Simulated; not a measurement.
# NbRh (Pmma): further runs

The runs below take NbRh through relaxation of cell and atoms, with PBE.

Program: an electronic-structure code. These are calculated values, not measurements. Logs are shortened: lines on timing, memory, paths and dates and some standing lists are left out, and cuts for length are marked.

### Step 1. Starting point

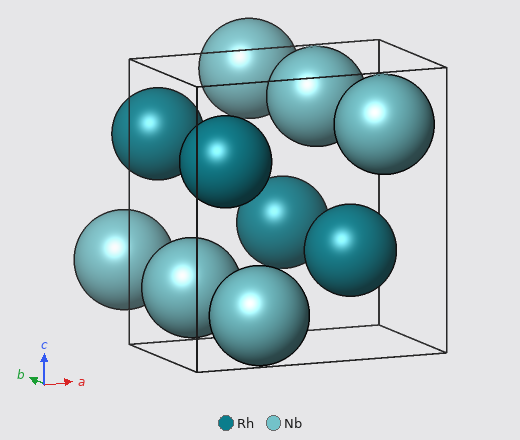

The structure, seen slightly off an axis (rhodium blue, niobium teal).

### Step 2. Relaxation of cell and atoms, PBE, target pressure 2 GPa, at which the enthalpy is minimised

Contents of input.yaml:

```yaml
crystal:
  lattice:
    - [4.51, 0.0, 0.0]
    - [0.0, 2.813, 0.0]
    - [0.0, 0.0, 4.808]
  atoms:
    - { symbol: Rh, position: [0.75, 0.5, 0.328] }
    - { symbol: Rh, position: [0.25, 0.5, 0.672] }
    - { symbol: Nb, position: [0.75, 0.0, 0.818] }
    - { symbol: Nb, position: [0.25, 0.0, 0.182] }
hamiltonian:
  xc: pbe
  pseudopotentials: { kind: paw }
kpoints:
  mp_grid: { grid: [5, 7, 5] }
scf:
  occupations: { method: fermi_dirac, width: 0.05 }
output:
  forces: true
  stress: true
  eigenvalues: true
relax:
  f_tol: 0.01
  max_steps: 40
  cell: { stress_tol: 0.05, p_target: 2.0 }
```

Potentials or basis: built-in PAW.

On the command line:

```bash
$ dft run input.yaml --threads 2 --pin off --max-ram 5632MiB --backend cpu --events-out ev --progress --plain --runs-dir out
```

Log:

```text
Warning: RAYON_NUM_THREADS=2 ignored (pool sized by the plan → 2); use --threads N
Engine: dft, aarch64-unknown-linux-gnu
Pseudopotentials: kind: paw
Pseudopotential: Rh, paw, valence charge 17, recommended cutoff 420 eV (normal), Rh.paw
Pseudopotential: Nb, paw, valence charge 13, recommended cutoff 420 eV (normal), Nb.paw
Functional definition: PBE
  parameter kappa = 0.804
  parameter beta = 0.06672455060314922
  exchange = pbe_x(kappa = kappa, mu = beta*pi^2/3)
  correlation = pbe_c(beta = beta)
Crystal: 4 atoms, lattice volume = 60.997 Å³
Basis set: ecut = 420 eV, 1183 PW (Γ), exchange–correlation on 64×40×72 points (8 copies of the dense FFT grid, shifted against one another)
Bands: 36, of which v1, the nominal top of the filled ones, is band 30 counted from 1 (29 counted from 0)
Symmetry: 8 space group operations
Space group: Pmma (ITA 51), of the structure as read, at distance tolerance 3.9e-5 Å
k-points: 36 of 175
Non-local potential: Rh, projectors of the file, l = 0: 3, l = 1: 2, l = 2: 2, l = 3: 1
Non-local potential: Nb, projectors of the file, l = 0: 3, l = 1: 2, l = 2: 2, l = 3: 1
PAW form: soft (Blöchl's): semilocal exchange-correlation on the pseudo side does not see the compensation charge
PAW one-centre angular grid: Rh, 590 points (default); XC on 64 Gauss nodes
PAW one-centre angular grid: Nb, 590 points (default); XC on 64 Gauss nodes
Initial density: superposition of atomic densities (neutral atoms: chi_scale 0, normalization atom), corrected by the library's trained network
Initial wavefunctions: pseudopotential atomic-orbital guess
Functional: x = pbe(κ = 0.804, μ = 0.2195149727645171), c = pbe(β = 0.06672455060314922)
SCF iter   1: F=—  HF=-21911.769166 eV  |F-HF|=—  |Δ(HF+E_count)|=         —  Δρ=1.09e-2  dr2=9.78e-2  ethr=1.77e-3  ⟨swp⟩=5.4  Hψ=4254  notcnv=0
preconditioner: auto → Kerker (q_TF=auto, 2.721 Å⁻¹)  [metal: Δε(μ)=0.006 eV  Ē_g=4.698 eV  σ=0.050 eV  W_gap=0.03  n_scr=20 (ndim 8)  ℏωp=25.2 eV  f_vac=0.000  D(μ)=5.22/eV (n_scr^D=68)]
SCF iter   2: F=—  HF=-21911.761486 eV  |F-HF|=—  |Δ(HF+E_count)|=   7.68e-3  Δρ=4.78e-3  dr2=1.78e-2  ethr=1.63e-4  ⟨swp⟩=1.8  Hψ=1652  notcnv=0  defer=2
SCF iter   3: F=—  HF=-21911.759923 eV  |F-HF|=—  |Δ(HF+E_count)|=   1.56e-3  Δρ=1.02e-3  dr2=5.76e-4  ethr=2.97e-5  ⟨swp⟩=1.9  Hψ=1467  notcnv=0  defer=2
SCF iter   4: F=—  HF=-21911.759906 eV  |F-HF|=—  |Δ(HF+E_count)|=   1.61e-5  Δρ=1.79e-4  dr2=1.64e-5  ethr=9.61e-7  ⟨swp⟩=2.1  Hψ=1778  notcnv=0  defer=2
SCF iter   5: F=—  HF=-21911.759930 eV  |F-HF|=—  |Δ(HF+E_count)|=   2.37e-5  Δρ=5.53e-5  dr2=1.43e-6  ethr=2.74e-8  ⟨swp⟩=2.4  Hψ=2166  notcnv=0  defer=2
SCF iter   6: F=—  HF=-21911.759930 eV  |F-HF|=—  |Δ(HF+E_count)|=   1.47e-7  Δρ=1.62e-5  dr2=1.19e-7  ethr=2.39e-9  ⟨swp⟩=2.0  Hψ=1756  notcnv=0  defer=2
SCF iter   7: F=-21911.759930 eV  HF=-21911.759930 eV  |F-HF|=6.42e-9  |Δ(HF+E_count)|=   1.46e-9  Δρ=5.24e-6  dr2=1.13e-8  ethr=1.67e-10  ⟨swp⟩=3.9  Hψ=3734  notcnv=0
SCF 1 converged in 7 iterations: F = -21911.759930 eV  dr2 = 1.13e-8
relax step   1: F+E_penalty+E_count = -21911.75992995 eV  Δ(F+E_penalty+E_count) = +0.000e0 eV  max|allowed force component| = 7.294e-1 eV/Å  Δτ_max = 0.0000 Å  P = +10.266 GPa  Ω = 60.997 Å³  (7 SCF iters, dr2 threshold 1.00e-7 eV, accepted)
Crystal: 4 atoms, lattice volume = 67.120 Å³
Basis set: ecut = 420 eV, 1331 PW (Γ), exchange–correlation on 64×40×72 points (8 copies of the dense FFT grid, shifted against one another)
Initial density: handed on by an earlier stage of this run
Initial wavefunctions: those handed on with the density
SCF iter   1: F=—  HF=-21912.156757 eV  |F-HF|=—  |Δ(HF+E_count)|=         —  Δρ=4.51e-2  dr2=2.51e0  ethr=3.10e-3  ⟨swp⟩=7.6  Hψ=5037  notcnv=0
preconditioner: auto → Kerker (q_TF=auto, 2.678 Å⁻¹)  [metal: Δε(μ)=0.017 eV  Ē_g=4.370 eV  σ=0.050 eV  W_gap=0.09  n_scr=20 (ndim 8)  ℏωp=24.0 eV  f_vac=0.000  D(μ)=5.17/eV (n_scr^D=66)]
SCF iter   2: F=—  HF=-21911.887390 eV  |F-HF|=—  |Δ(HF+E_count)|=   2.69e-1  Δρ=2.18e-2  dr2=6.29e-1  ethr=3.10e-3  ⟨swp⟩=1.9  Hψ=1678  notcnv=0  defer=1
SCF iter   3: F=—  HF=-21911.788455 eV  |F-HF|=—  |Δ(HF+E_count)|=   9.89e-2  Δρ=5.28e-3  dr2=1.04e-2  ethr=1.05e-3  ⟨swp⟩=2.0  Hψ=1988  notcnv=0  defer=1
SCF iter   4: F=—  HF=-21911.787838 eV  |F-HF|=—  |Δ(HF+E_count)|=   6.17e-4  Δρ=8.18e-4  dr2=5.41e-4  ethr=1.73e-5  ⟨swp⟩=2.3  Hψ=1885  notcnv=0  defer=1
[... 59 lines left out ...]
SCF iter   6: F=-21911.931448 eV  HF=-21911.931448 eV  |F-HF|=7.28e-12  |Δ(HF+E_count)|=  1.46e-11  Δρ=1.26e-7  dr2=8.97e-12  ethr=1.00e-12  ⟨swp⟩=1.2  Hψ=2768  notcnv=0
SCF 6 converged in 6 iterations: F = -21911.931448 eV  dr2 = 8.97e-12
relax step   6: F+E_penalty+E_count = -21911.93144807 eV  Δ(F+E_penalty+E_count) = -7.098e-5 eV  max|allowed force component| = 5.574e-4 eV/Å  Δτ_max = 0.0001 Å  P = +1.996 GPa  Ω = 63.289 Å³  energy of the carried Pulay correction = -1.037e-3 eV  (6 SCF iters, dr2 threshold 6.88e-9 eV, accepted)
Initial wavefunctions: pseudopotential atomic-orbital guess (no wavefunctions were taken with the density)
iter 1 solved again at ethr=1.18e-7 eV; its pass at ethr=3.10e-3 eV (dr2=7.09e-5 eV) is discarded
SCF iter   1: F=—  HF=-21911.932256 eV  |F-HF|=—  |Δ(HF+E_count)|=         —  Δρ=3.86e-4  dr2=2.50e-6  ethr=1.18e-7  ⟨swp⟩=3.0  Hψ=7310  notcnv=0
preconditioner: auto → Kerker (q_TF=auto, 2.704 Å⁻¹)  [metal: Δε(μ)=0.017 eV  Ē_g=4.497 eV  σ=0.050 eV  W_gap=0.08  n_scr=20 (ndim 8)  ℏωp=24.7 eV  f_vac=0.000  D(μ)=5.25/eV (n_scr^D=68)]
SCF iter   2: F=—  HF=-21911.932427 eV  |F-HF|=—  |Δ(HF+E_count)|=   1.71e-4  Δρ=1.96e-4  dr2=6.34e-7  ethr=4.17e-9  ⟨swp⟩=1.3  Hψ=1512  notcnv=0
SCF iter   3: F=—  HF=-21911.932476 eV  |F-HF|=—  |Δ(HF+E_count)|=   4.92e-5  Δρ=4.83e-6  dr2=1.62e-9  ethr=1.06e-9  ⟨swp⟩=1.9  Hψ=2198  notcnv=0
SCF iter   4: F=—  HF=-21911.932476 eV  |F-HF|=—  |Δ(HF+E_count)|=   2.36e-8  Δρ=8.11e-7  dr2=1.94e-10  ethr=2.69e-12  ⟨swp⟩=2.3  Hψ=2337  notcnv=0
iter 5 did not close the SCF: its close was put off for the readings that it lacked (scf_convergence_deferred on its scf_iter line)
SCF iter   5: F=-21911.932476 eV  HF=-21911.932476 eV  |F-HF|=3.64e-12  |Δ(HF+E_count)|=  6.18e-11  Δρ=1.33e-7  dr2=7.48e-12  ethr=1.00e-12  ⟨swp⟩=1.0  Hψ=1296  notcnv=0
SCF iter   6: F=-21911.932476 eV  HF=-21911.932476 eV  |F-HF|=3.64e-12  |Δ(HF+E_count)|=    0.00e0  Δρ=3.08e-8  dr2=3.51e-13  ethr=1.00e-12  ⟨swp⟩=2.0  Hψ=3830  notcnv=0
SCF 7 converged in 6 iterations: F = -21911.932476 eV  dr2 = 3.51e-13
relax step   7: F+E_penalty+E_count = -21911.93247633 eV  Δ(F+E_penalty+E_count) = -1.028e-3 eV  max|allowed force component| = 6.431e-4 eV/Å  Δτ_max = 0.0000 Å  P = +1.995 GPa  Ω = 63.289 Å³  stress off target by 2.76e-2 GPa  SCF on the basis re-selected at this cell (its energy is not comparable with the rows above)  (6 SCF iters)
basis re-selected at this cell: Δ(F+E_penalty+E_count) = -1.028e-3 eV, ΔP = -0.001 GPa vs the last step (what re-selecting the basis moved, of the pressure what is left beyond the Pulay correction that the steps carried, after the strain that the cell walked since its last selection, with what the two solves' SCF thresholds leave and, on support functions, any second-order correction that the steps lacked; it is no measure of the basis error at this ecutwfc). This SCF's stress stands 2.76e-2 GPa from its target on what of the cell is left free (relax.cell.stress_tol is 5.00e-2 GPa) and its largest allowed force component is 6.43e-4 eV/Å (relax.f_tol is 1.00e-2 eV/Å): within both
SCF converged after 6 iterations
Free energy (F): -21911.932476 eV
Harris-Foulkes:  -21911.932476 eV  (|F-HF|=3.64e-12)
Internal energy: -21911.890248 eV  (E = F + TS)
E sigma→0 (E₀):  -21911.911362 eV
Entropy (-TS):   -0.042228 eV (-10.557 meV/atom)
Fermi energy:    20.095740 eV
--- Per-component energies (eV) ---
  E_band       = -334.656252
  E_kinetic    = 1937.761125
  E_local      = -4856.501257  (includes V_loc(G=0)·N_el)
  E_nonlocal   = 946.687088
  E_hartree    = 1689.845468
  E_xc         = -796.491167
  E_vxc        = -985.162593  (∫ρ·V_xc dr)
  E_paw        = -13320.172295  (= ΣΔE_a)
  E_vpaw       = -757.133276  (= ΣTr[D̂ρ^β])
  E_aug_tail   = 0.001751  (compensation charges beyond the density's cutoff)
  E_ewald      = -7513.020961
  E_smearing   = -0.042228  (= −TS)
  E_closure    = 0.000000  (closes the sum)
  Σ components = -21911.932476   (vs F -21911.932476, Δ=0.00e0)
--- Forces (eV/Å), atoms counted from 1 ---
  atom   1  Rh    -0.00000000     0.00000000     0.00013446
  atom   2  Rh     0.00000000    -0.00000000    -0.00013446
  atom   3  Nb     0.00000000    -0.00000000    -0.00064313
  atom   4  Nb     0.00000000     0.00000000     0.00064313
  max |Σ_I F_I| component: 0.00e0 eV/Å
--- Stress (GPa, compression-positive) ---
        1.972381      -0.000000      -0.000000
       -0.000000       2.002910      -0.000000
       -0.000000      -0.000000       2.010716
  P = ⅓ Tr σ = 1.9953 GPa (19.953 kbar)
--- Band table (eV; the first three rows and the last of 36) ---
  k-point 0: bands = ["-58.4101", "-58.3977", "-34.8718", "-34.8062", "-26.3827", "-26.3402", "-26.2864", "-26.2801", "-26.1688", "-26.1542", "-11.1149", "-11.0824", "-10.8293", "-10.7636", "-10.3449", "-10.2932", "13.0272", "14.9227", "15.0303", "15.1164", "15.3830", "17.5691", "17.6687", "17.9145", "18.4799", "18.6139", "18.6187", "18.7613", "19.4800", "19.8651", "19.9617", "20.7183", "21.3444", "22.7064", "23.6271", "23.6730"]
  k-point 1: bands = ["-58.4100", "-58.3978", "-34.8718", "-34.8074", "-26.3815", "-26.3369", "-26.2875", "-26.2788", "-26.1685", "-26.1544", "-11.1102", "-11.0794", "-10.8494", "-10.7693", "-10.3455", "-10.2939", "13.3716", "15.0898", "15.1865", "15.3683", "15.4314", "17.4752", "17.7367", "18.1101", "18.3520", "18.3926", "18.5382", "18.7375", "19.3240", "19.4654", "19.7181", "20.4625", "20.7754", "23.0680", "23.2096", "23.5183"]
  k-point 2: bands = ["-58.4099", "-58.3980", "-34.8718", "-34.8092", "-26.3796", "-26.3314", "-26.2894", "-26.2769", "-26.1680", "-26.1548", "-11.1021", "-11.0715", "-10.8848", "-10.7789", "-10.3466", "-10.2951", "14.2424", "15.0586", "15.5052", "15.6263", "16.0458", "17.1152", "17.3964", "17.8911", "18.2062", "18.3636", "18.5285", "18.6502", "18.9233", "19.2229", "19.4951", "20.2264", "20.5344", "21.4757", "22.5054", "22.8954"]
  k-point 35: bands = ["-58.3866", "-58.3830", "-34.7354", "-34.7173", "-26.3925", "-26.3872", "-26.3486", "-26.3369", "-26.2524", "-26.2508", "-11.2774", "-11.2550", "-11.0184", "-11.0028", "-10.6919", "-10.6661", "14.9243", "15.0301", "15.2800", "15.3431", "16.1962", "16.2443", "16.5441", "16.7157", "18.4533", "19.0345", "20.0605", "20.2548", "20.4217", "21.0158", "21.5273", "21.7891", "21.9436", "22.5121", "23.0964", "23.4488"]
--- Relaxed structure (6 steps of the walk, 5 accepted, 1 SCFs on fresh bases) ---
  F+E_penalty+E_count = -21911.93247633 eV   max|allowed force component| = 6.431e-4 eV/Å   (the final SCF, on the basis selected at the relaxed cell)
  cell:  # Å, volume = 63.2889 Å³
    - [4.5818342379706625, -7.102327528750075e-33, -8.8261934337865e-34]
    - [-4.429899631568506e-33, 2.825406322540439, 3.3146536057907126e-18]
    - [-9.409387589721838e-34, 5.6654299810315475e-18, 4.888854336948553]
  atoms:
    - { symbol: Rh, position: [0.7499999999999999, 0.49999999999999994, 0.3118760059375695] }
    - { symbol: Rh, position: [0.25, 0.49999999999999994, 0.6881239940624306] }
    - { symbol: Nb, position: [0.7499999999999999, -1.4325733760727394e-18, 0.8029012180004588] }
    - { symbol: Nb, position: [0.25, 1.4325733760727394e-18, 0.19709878199954114] }
```

Run time: 14 s. Hardware: 2 threads of Arm Neoverse V2, shared host; peak memory 0.34 GiB.

What came out:

* Free energy: -21911.9325 eV
* Relaxed volume: 15.82 Å³/atom
* Relaxed cell: a = 4.582 Å, b = 2.825 Å, c = 4.889 Å, α = 90.00°, β = 90.00°, γ = 90.00°
* Space group after relaxing (to 0.05 Å): Pmma (No. 51)
* Energy change on relaxing (the enthalpy is what falls): -43.1 meV/atom
* Ionic steps: 6
* Pressure after relaxing: 2.0 GPa
* Band gap on the k mesh: none (metal or under the smearing width)

Step by step:
| step | energy change (eV) | largest force (eV/Å) | volume (Å³) |
| --- | --- | --- | --- |
| 1 | 0.0000 | 0.7294 | 61.00 |
| 2 | -0.1725 | 0.0693 | 63.61 |
| 3 | -0.1718 | 0.0106 | 63.32 |
| 4 | -0.1714 | 0.0008 | 63.28 |
| 5 | -0.1715 | 0.0006 | 63.29 |
| 6 | -0.1725 | 0.0006 | 63.29 |

Final structure:
```cif
data_structure
_symmetry_space_group_name_H-M 'P 1'
_symmetry_Int_Tables_number 1
_cell_length_a 4.5818
_cell_length_b 2.8254
_cell_length_c 4.8889
_cell_angle_alpha 90.000
_cell_angle_beta 90.000
_cell_angle_gamma 90.000
_cell_volume 63.29
loop_
_atom_site_label
_atom_site_type_symbol
_atom_site_fract_x
_atom_site_fract_y
_atom_site_fract_z
_atom_site_occupancy
Rh1 Rh 0.75000 0.50000 0.31188 1
Rh2 Rh 0.25000 0.50000 0.68812 1
Nb1 Nb 0.75000 0.00000 0.80290 1
Nb2 Nb 0.25000 0.00000 0.19710 1
```

Levels at points of the mesh, in eV from the Fermi level:
```
           k point  band 27  band 28  band 29  band 30  band 31  band 32  band 33  band 34
(0.00, 0.00, 0.00)    -1.48    -1.33    -0.62    -0.23    -0.13     0.62     1.25     2.61
```

Caveat: the plane-wave basis is chosen anew once the cell has moved, so the energies of steps on either side of that aren't comparable.

### Step 3. Relaxation of cell and atoms, PBE, target pressure 5 GPa, at which the enthalpy is minimised

Changes to input.yaml since step 2:

```diff
@@ -21,2 +21,6 @@
   eigenvalues: true
+  write_density: true
+  write_potential: true
+  elf: true
+  volumetric_format: npy
 relax:
@@ -24,2 +28,2 @@
   max_steps: 40
-  cell: { stress_tol: 0.05, p_target: 2.0 }
+  cell: { stress_tol: 0.05, p_target: 5.0 }
```

Potentials or basis: built-in PAW.

On the command line:

```bash
$ dft run input.yaml --threads 2 --pin off --max-ram 5632MiB --backend cpu --events-out ev --progress --plain --runs-dir out
```

Run time: 15 s. Hardware: 2 threads of Arm Neoverse V2, shared host; peak memory 0.36 GiB.

It converged, with:

```yaml
Free_energy: -21911.9147 eV
Relaxed_volume: 15.62 Å³/atom
Relaxed_cell: a = 4.562 Å, b = 2.813 Å, c = 4.868 Å, α = 90.00°, β = 90.00°, γ = 90.00°
Space_group_after_relaxing_to_0.05_Å: Pmma (No. 51)
Energy_change_on_relaxing_the_enthalpy_is_what_falls: -38.7 meV/atom
Ionic_steps: 6
Pressure_after_relaxing: 5.0 GPa
Band_gap_on_the_k_mesh: none (metal or under the smearing width)
```

The path:
```
step  energy change (eV)  largest force (eV/Å)  volume (Å³)
   1              0.0000                0.7294        61.00
   2             -0.1513                0.0501        62.40
   3             -0.1536                0.0140        62.45
   4             -0.1544                0.0057        62.48
   5             -0.1541                0.0013        62.47
   6             -0.1547                0.0013        62.47
```

Final structure:
```
CELL_PARAMETERS angstrom
4.56157 0.00000 0.00000
0.00000 2.81323 0.00000
0.00000 0.00000 4.86796
ATOMIC_POSITIONS crystal
Rh 0.75000 0.50000 0.31227
Rh 0.25000 0.50000 0.68773
Nb 0.75000 0.00000 0.80371
Nb 0.25000 0.00000 0.19629
```

Levels at points of the mesh, in eV from the Fermi level:
| k point | band 28 | band 29 | band 30 | band 31 | band 32 | band 33 |
| --- | --- | --- | --- | --- | --- | --- |
| (0.00, 0.00, 0.00) | -1.36 | -0.63 | -0.23 | -0.13 | 0.62 | 1.29 |

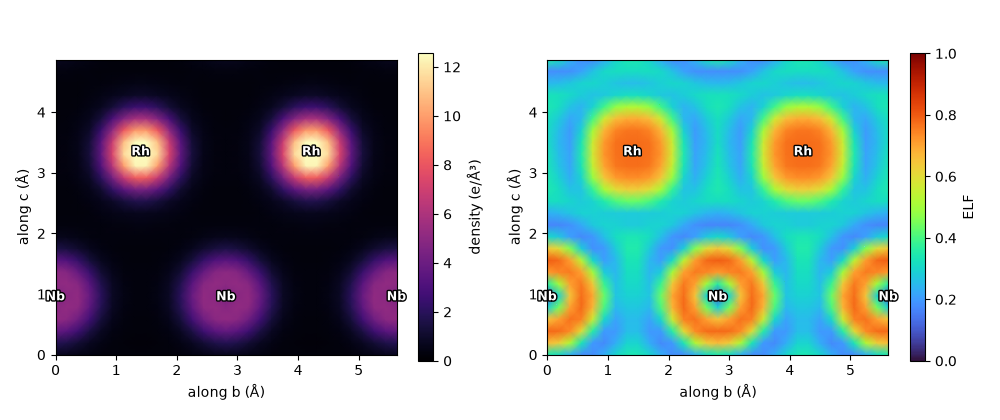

Density (left) and ELF (right) in the bc plane at x = 0.250 (fractional), which holds Rh and Nb. Only atoms in the plane are labelled; the density scale stops at 12.55 e/Å³. Both are smooth PAW fields of the valence electrons: close to the nuclei they are not physical.

Caveat: the plane-wave basis is chosen anew once the cell has moved, so the energies of steps on either side of that aren't comparable. PBE usually gives volumes a little too large and moduli too small.
